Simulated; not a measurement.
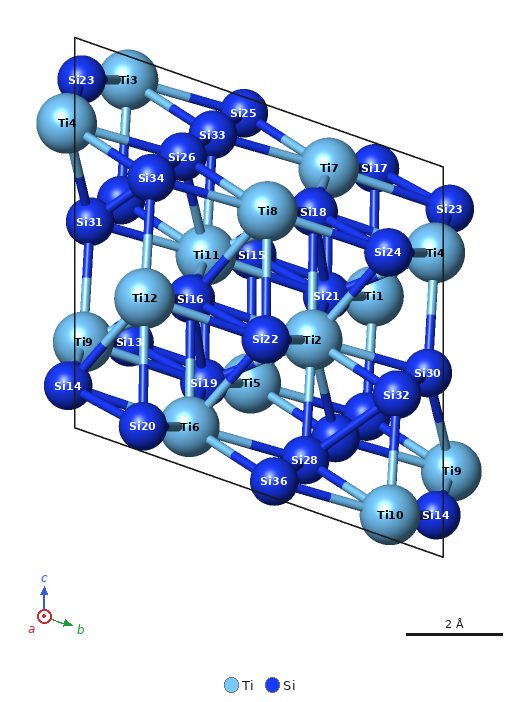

Figure 1. The input geometry of run 1 (ball-and-stick view of the cell of the calculation, along the a axis; atoms are numbered from 1 in the order of the input).

**TiSi2: one change and its effect**

System: TiSi2 (Cmcm, 36 atoms in the cell).
Method of run 1: DFT PBEsol, scalar-relativistic, plane waves, PAW, no spin polarisation.

The structure derives from a Materials Project entry. Text and figures count atoms from 1; the logs count them from 0 in places.

The input, run 1:
```yaml
crystal:
  lattice:
    - [-3.5170495929, 0.0, -7.1112303616]
    - [5.2755743893, 6.6741239618, 0.0]
    - [5.2755743893, -6.6741239618, 0.0]
  atoms:
    - { symbol: Ti, position: [0.125, 0.8108160756, 0.6058505911] }
    - { symbol: Ti, position: [0.625, 0.6441494089, 0.4391839244] }
    - { symbol: Ti, position: [0.125, 0.1441494089, 0.9391839244] }
    - { symbol: Ti, position: [0.625, 0.9774827422, 0.7725172578] }
    - { symbol: Ti, position: [0.125, 0.4774827422, 0.2725172578] }
    - { symbol: Ti, position: [0.625, 0.3108160756, 0.1058505911] }
    - { symbol: Ti, position: [0.375, 0.6891839244, 0.8941494089] }
    - { symbol: Ti, position: [0.875, 0.5225172578, 0.7274827422] }
    - { symbol: Ti, position: [0.375, 0.0225172578, 0.2274827422] }
    - { symbol: Ti, position: [0.875, 0.8558505911, 0.0608160756] }
    - { symbol: Ti, position: [0.375, 0.3558505911, 0.5608160756] }
    - { symbol: Ti, position: [0.875, 0.1891839244, 0.3941494089] }
    - { symbol: Si, position: [0.125, 0.1483470148, 0.2683196518] }
    - { symbol: Si, position: [0.625, 0.9816803482, 0.1016529852] }
    - { symbol: Si, position: [0.125, 0.4816803482, 0.6016529852] }
    - { symbol: Si, position: [0.625, 0.3150136815, 0.4349863185] }
    - { symbol: Si, position: [0.125, 0.8150136815, 0.9349863185] }
    - { symbol: Si, position: [0.625, 0.6483470148, 0.7683196518] }
    - { symbol: Si, position: [0.375, 0.3516529852, 0.2316803482] }
    - { symbol: Si, position: [0.875, 0.1849863185, 0.0650136815] }
    - { symbol: Si, position: [0.375, 0.6849863185, 0.5650136815] }
    - { symbol: Si, position: [0.875, 0.5183196518, 0.3983470148] }
    - { symbol: Si, position: [0.375, 0.0183196518, 0.8983470148] }
    - { symbol: Si, position: [0.875, 0.8516529852, 0.7316803482] }
    - { symbol: Si, position: [0.125, 0.4586135306, 0.958053136] }
    - { symbol: Si, position: [0.625, 0.291946864, 0.7913864694] }
    - { symbol: Si, position: [0.125, 0.791946864, 0.2913864694] }
    - { symbol: Si, position: [0.625, 0.6252801973, 0.1247198027] }
    - { symbol: Si, position: [0.125, 0.1252801973, 0.6247198027] }
    - { symbol: Si, position: [0.625, 0.9586135306, 0.458053136] }
    - { symbol: Si, position: [0.375, 0.0413864694, 0.541946864] }
    - { symbol: Si, position: [0.875, 0.8747198027, 0.3752801973] }
    - { symbol: Si, position: [0.375, 0.3747198027, 0.8752801973] }
    - { symbol: Si, position: [0.875, 0.208053136, 0.7086135306] }
    - { symbol: Si, position: [0.375, 0.708053136, 0.2086135306] }
    - { symbol: Si, position: [0.875, 0.5413864694, 0.041946864] }
basis:
  ecutwfc: 420
kpoints:
  mp_grid: { grid: [2, 2, 2], shift: [0.5, 0.5, 0.5] }
hamiltonian:
  xc: pbesol
scf:
  occupations: { method: fermi_dirac, width: 0.05 }
output:
  forces: true
  stress: true
  eigenvalues: true
```

Launched with:
```bash
dft run input.yaml --threads 4 --pin off --max-ram 9216MiB --backend cpu --events-out ev --progress --plain --runs-dir out
```

Hardware: 4 threads of Intel Xeon @ 2.70GHz, 189 GiB of memory available, shared host.

Output, shortened to warnings, some set-up lines, iterations and results (run 1):
```
Basis set: ecut = 420 eV, 9829 PW (Γ), exchange–correlation on 108×120×120 points (8 copies of the dense FFT grid, shifted against one another)
Symmetry: 24 space group operations
k-points: 3 of 8
Initial density: superposition of atomic densities (neutral atoms: chi_scale 0, normalization atom), corrected by the library's trained network
[...]
SCF iter   1: F=—  HF=-44626.806966 eV  |F-HF|=—  |Δ(HF+E_count)|=         —  Δρ=6.74e-3  dr2=4.08e-1  ethr=1.77e-3  ⟨swp⟩=6.7  Hψ=2148  notcnv=0  defer=4
SCF iter   2: F=—  HF=-44626.754328 eV  |F-HF|=—  |Δ(HF+E_count)|=   5.26e-2  Δρ=3.47e-3  dr2=1.17e-1  ethr=1.70e-4  ⟨swp⟩=1.7  Hψ=567  notcnv=0  defer=17
SCF iter   3: F=—  HF=-44626.734091 eV  |F-HF|=—  |Δ(HF+E_count)|=   2.02e-2  Δρ=5.41e-4  dr2=4.93e-3  ethr=4.87e-5  ⟨swp⟩=2.3  Hψ=644  notcnv=0  defer=17
SCF iter   4: F=—  HF=-44626.733236 eV  |F-HF|=—  |Δ(HF+E_count)|=   8.55e-4  Δρ=1.69e-4  dr2=2.58e-4  ethr=2.06e-6  ⟨swp⟩=2.0  Hψ=599  notcnv=0  defer=17
SCF iter   5: F=—  HF=-44626.733185 eV  |F-HF|=—  |Δ(HF+E_count)|=   5.14e-5  Δρ=3.93e-5  dr2=1.29e-5  ethr=1.07e-7  ⟨swp⟩=2.0  Hψ=619  notcnv=0  defer=17
SCF iter   6: F=—  HF=-44626.733296 eV  |F-HF|=—  |Δ(HF+E_count)|=   1.11e-4  Δρ=8.12e-6  dr2=3.44e-7  ethr=5.38e-9  ⟨swp⟩=2.0  Hψ=644  notcnv=0  defer=23
SCF iter   7: F=-44626.733296 eV  HF=-44626.733296 eV  |F-HF|=8.58e-9  |Δ(HF+E_count)|=   7.45e-8  Δρ=2.03e-6  dr2=1.66e-8  ethr=4.17e-11  ⟨swp⟩=12.3  Hψ=2004  notcnv=0
SCF 1 converged in 7 iterations: F = -44626.733296 eV  dr2 = 1.66e-8
SCF converged after 7 iterations
Free energy (F): -44626.733296 eV
Harris-Foulkes:  -44626.733296 eV  (|F-HF|=8.58e-9)
Internal energy: -44626.633365 eV  (E = F + TS)
E sigma→0 (E₀):  -44626.683330 eV
Entropy (-TS):   -0.099931 eV (-2.776 meV/atom)
Fermi energy:    13.235543 eV
--- Per-component energies (eV) ---
  E_band       = -1274.764140
  E_kinetic    = 4336.771286
  E_local      = -12309.018638  (includes V_loc(G=0)·N_el)
  E_nonlocal   = 730.038150
  E_hartree    = 5369.136564
  E_xc         = -2527.868252
  E_vxc        = -2654.809328  (∫ρ·V_xc dr)
  E_paw        = -24250.274545  (= ΣΔE_a)
  E_vpaw       = -2116.023840  (= ΣTr[D̂ρ^β])
  E_aug_tail   = 0.001621  (compensation charges beyond the density's cutoff)
  E_ewald      = -15977.849619
  E_core_change = 2.430068  (= ΣΔE_core)
  E_smearing   = -0.099931  (= −TS)
  E_closure    = -0.000000  (closes the sum)
  Σ components = -44626.733296   (vs F -44626.733296, Δ=0.00e0)
--- Forces (eV/Å), atoms counted from 1 ---
  atom   1  Ti     0.00000000    -0.16247341     0.00000000
  atom   2  Ti     0.00000000    -0.16247341    -0.00000000
  atom   3  Ti     0.00000000    -0.16247341     0.00000000
  atom   4  Ti    -0.00000000    -0.16247341     0.00000000
  atom   5  Ti     0.00000000    -0.16247341    -0.00000000
  atom   6  Ti    -0.00000000    -0.16247341     0.00000000
  atom   7  Ti     0.00000000     0.16247341     0.00000000
  atom   8  Ti    -0.00000000     0.16247341    -0.00000000
  atom   9  Ti     0.00000000     0.16247341     0.00000000
  atom  10  Ti     0.00000000     0.16247341    -0.00000000
  atom  11  Ti    -0.00000000     0.16247341     0.00000000
  atom  12  Ti    -0.00000000     0.16247341    -0.00000000
  atom  13  Si    -0.00000000    -0.04821169     0.00000000
  atom  14  Si     0.00000000    -0.04821169     0.00000000
  atom  15  Si     0.00000000    -0.04821169     0.00000000
  atom  16  Si    -0.00000000    -0.04821169    -0.00000000
  atom  17  Si     0.00000000    -0.04821169    -0.00000000
  atom  18  Si     0.00000000    -0.04821169    -0.00000000
  atom  19  Si     0.00000000     0.04821169     0.00000000
  atom  20  Si    -0.00000000     0.04821169     0.00000000
  atom  21  Si    -0.00000000     0.04821169     0.00000000
  atom  22  Si    -0.00000000     0.04821169    -0.00000000
  atom  23  Si     0.00000000     0.04821169    -0.00000000
  atom  24  Si     0.00000000     0.04821169     0.00000000
  atom  25  Si     0.00000000     0.00635557     0.00000000
  atom  26  Si    -0.00000000     0.00635557    -0.00000000
  atom  27  Si    -0.00000000     0.00635557     0.00000000
  atom  28  Si    -0.00000000     0.00635557     0.00000000
  atom  29  Si    -0.00000000     0.00635557     0.00000000
[...]
```

The input of run 2 differs as follows (lines with − go, lines with + come):
```diff
-  occupations: { method: fermi_dirac, width: 0.05 }
+  occupations: { method: fermi_dirac, width: 0.0948 }
```

How does run 2 compare with run 1?

The energy of run 2 (smearing taken to zero) is 0.02 meV per atom higher, which measures how much it depends on this numerical setting. The largest force goes from 0.162 to 0.100 eV/Å. The free energy holds the term −TS of the smearing, so it falls as the width grows. The number of SCF iterations is the same.

Output, shortened to warnings, some set-up lines, iterations and results (run 2):
```
Basis set: ecut = 420 eV, 9829 PW (Γ), exchange–correlation on 108×120×120 points (8 copies of the dense FFT grid, shifted against one another)
Symmetry: 24 space group operations
k-points: 3 of 8
Initial density: superposition of atomic densities (neutral atoms: chi_scale 0, normalization atom), corrected by the library's trained network
[...]
SCF iter   1: F=—  HF=-44626.929048 eV  |F-HF|=—  |Δ(HF+E_count)|=         —  Δρ=6.41e-3  dr2=3.69e-1  ethr=1.77e-3  ⟨swp⟩=7.3  Hψ=2213  notcnv=0
SCF iter   2: F=—  HF=-44626.883767 eV  |F-HF|=—  |Δ(HF+E_count)|=   4.53e-2  Δρ=3.26e-3  dr2=1.03e-1  ethr=1.54e-4  ⟨swp⟩=1.7  Hψ=587  notcnv=0
SCF iter   3: F=—  HF=-44626.866399 eV  |F-HF|=—  |Δ(HF+E_count)|=   1.74e-2  Δρ=4.77e-4  dr2=3.81e-3  ethr=4.28e-5  ⟨swp⟩=2.0  Hψ=545  notcnv=0
SCF iter   4: F=—  HF=-44626.865767 eV  |F-HF|=—  |Δ(HF+E_count)|=   6.32e-4  Δρ=1.57e-4  dr2=2.00e-4  ethr=1.59e-6  ⟨swp⟩=2.0  Hψ=633  notcnv=0
SCF iter   5: F=—  HF=-44626.865732 eV  |F-HF|=—  |Δ(HF+E_count)|=   3.48e-5  Δρ=3.82e-5  dr2=1.13e-5  ethr=8.33e-8  ⟨swp⟩=2.0  Hψ=632  notcnv=0
SCF iter   6: F=—  HF=-44626.865901 eV  |F-HF|=—  |Δ(HF+E_count)|=   1.69e-4  Δρ=7.87e-6  dr2=3.78e-7  ethr=4.72e-9  ⟨swp⟩=2.3  Hψ=699  notcnv=0
SCF iter   7: F=-44626.865901 eV  HF=-44626.865901 eV  |F-HF|=9.05e-9  |Δ(HF+E_count)|=   8.07e-8  Δρ=1.85e-6  dr2=1.67e-8  ethr=4.17e-11  ⟨swp⟩=8.3  Hψ=1883  notcnv=0
SCF 1 converged in 7 iterations: F = -44626.865901 eV  dr2 = 1.67e-8
SCF converged after 7 iterations
Free energy (F): -44626.865901 eV
Harris-Foulkes:  -44626.865901 eV  (|F-HF|=9.05e-9)
Internal energy: -44626.499453 eV  (E = F + TS)
E sigma→0 (E₀):  -44626.682677 eV
Entropy (-TS):   -0.366448 eV (-10.179 meV/atom)
Fermi energy:    13.221784 eV
--- Per-component energies (eV) ---
  E_band       = -1275.017697
  E_kinetic    = 4336.843720
  E_local      = -12308.744423  (includes V_loc(G=0)·N_el)
  E_nonlocal   = 730.277247
  E_hartree    = 5368.717595
  E_xc         = -2527.889662
  E_vxc        = -2654.826982  (∫ρ·V_xc dr)
  E_paw        = -24250.286000  (= ΣΔE_a)
  E_vpaw       = -2116.013550  (= ΣTr[D̂ρ^β])
  E_aug_tail   = 0.001621  (compensation charges beyond the density's cutoff)
  E_ewald      = -15977.849619
  E_core_change = 2.430068  (= ΣΔE_core)
  E_smearing   = -0.366448  (= −TS)
  E_closure    = -0.000000  (closes the sum)
  Σ components = -44626.865901   (vs F -44626.865901, Δ=0.00e0)
--- Forces (eV/Å), atoms counted from 1 ---
  atom   1  Ti     0.00000000    -0.09969287     0.00000000
  atom   2  Ti     0.00000000    -0.09969287    -0.00000000
  atom   3  Ti    -0.00000000    -0.09969287     0.00000000
  atom   4  Ti    -0.00000000    -0.09969287    -0.00000000
  atom   5  Ti    -0.00000000    -0.09969287     0.00000000
  atom   6  Ti     0.00000000    -0.09969287     0.00000000
  atom   7  Ti    -0.00000000     0.09969287     0.00000000
  atom   8  Ti    -0.00000000     0.09969287     0.00000000
  atom   9  Ti    -0.00000000     0.09969287    -0.00000000
  atom  10  Ti    -0.00000000     0.09969287     0.00000000
  atom  11  Ti     0.00000000     0.09969287    -0.00000000
  atom  12  Ti     0.00000000     0.09969287    -0.00000000
  atom  13  Si     0.00000000    -0.03717850    -0.00000000
  atom  14  Si     0.00000000    -0.03717850     0.00000000
  atom  15  Si     0.00000000    -0.03717850    -0.00000000
  atom  16  Si    -0.00000000    -0.03717850     0.00000000
  atom  17  Si    -0.00000000    -0.03717850    -0.00000000
  atom  18  Si    -0.00000000    -0.03717850     0.00000000
  atom  19  Si    -0.00000000     0.03717850     0.00000000
  atom  20  Si     0.00000000     0.03717850     0.00000000
  atom  21  Si     0.00000000     0.03717850    -0.00000000
  atom  22  Si    -0.00000000     0.03717850     0.00000000
  atom  23  Si     0.00000000     0.03717850    -0.00000000
  atom  24  Si     0.00000000     0.03717850     0.00000000
  atom  25  Si    -0.00000000     0.00881059    -0.00000000
  atom  26  Si    -0.00000000     0.00881059     0.00000000
  atom  27  Si    -0.00000000     0.00881059     0.00000000
  atom  28  Si     0.00000000     0.00881059     0.00000000
  atom  29  Si     0.00000000     0.00881059     0.00000000
[...]
```

The two runs side by side:

| quantity | run 1 | run 2 |
| --- | --- | --- |
| outcome | converged | converged |
| free energy per atom (eV) | −1239.6315 | −1239.6352 |
| energy per atom, smearing taken to zero (eV) | −1239.6301 | −1239.6301 |
| gap on the mesh (eV) | 0.00 | 0.00 |
| pressure (GPa) | −0.08 | 0.02 |
| largest force (eV/Å) | 0.162 | 0.100 |
| SCF iterations | 7 | 7 |
| irreducible k-points | 3 | 3 |
| plane waves at Γ | 9829 | 9829 |
| wall time (shared host) | 6.9 s | 6.3 s |
